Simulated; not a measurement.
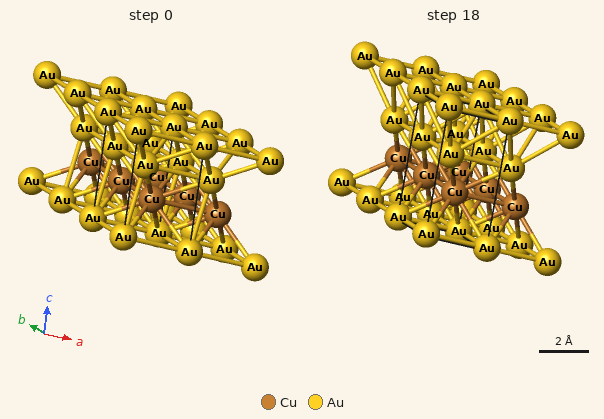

The structure of crystalline CuAu2 (set up in I4/mmm) before (left) and after (right) a relaxation, at one scale.

The picture is a ball-and-stick view of the cell of the calculation, repeated 2 × 3 × 1 with one cell outlined, seen slightly off an axis.

Case: 1 of 3 Au sites taken by Cu, cell and atoms relaxed.

The calculation used DFT PBEsol, scalar-relativistic, plane waves, PAW. Settings: plane-wave cutoff 420 eV; k-point mesh 14 × 14 × 14; occupations gaussian; smearing width 0.1 eV; no spin polarisation; cell and atoms relaxed; force threshold 0.015 eV/Å; at most 60 steps.

> Describe what moved and what it gained.

The largest moves relative to the cell, 0.13 Å, are those of Au atoms. Cu stays in place. The volume changes by +1.2 %, with a = b 3.105 → 2.862 Å (−7.8 %), c 5.150 → 5.908 Å (+14.7 %), α 107.5° → 104.0°, β 107.5° → 104.0°. Near-neighbour distances that change, for instance: Au–Au 3.105 → 3.446 Å, Cu–Cu 3.105 → 2.862 Å, Au–Au 3.105 → 2.862 Å, Au–Au 2.689 → 2.920 Å. The space group stays I4/mmm (No. 139). The energy falls by 83.8 meV per atom in 13 accepted moves (18 points after the start). Largest force component: 1.8 eV/Å at the start, 0.0024 eV/Å at the end. The pressure goes from 4.95 to −0.03 GPa. The line search rejected the trial steps at points 9, 14, 15 of the run, counted from 0. At 2 points the geometry stayed and the basis and grid were re-selected for the new cell (energy shift of 3.5 meV per atom at most each time).

Time and hardware: the PBEsol cell relaxation behind this (3 atoms in its input) took 5.2 min of wall time on one thread of Intel Xeon Platinum 8488C (Sapphire Rapids), with a peak memory of 0.6 GiB. Launch command: `dft run input.yaml --threads 1 --pin off --max-ram 2560MiB --backend cpu --events-out ev --progress --plain --runs-dir out`. The host was shared, and the program was a development build.
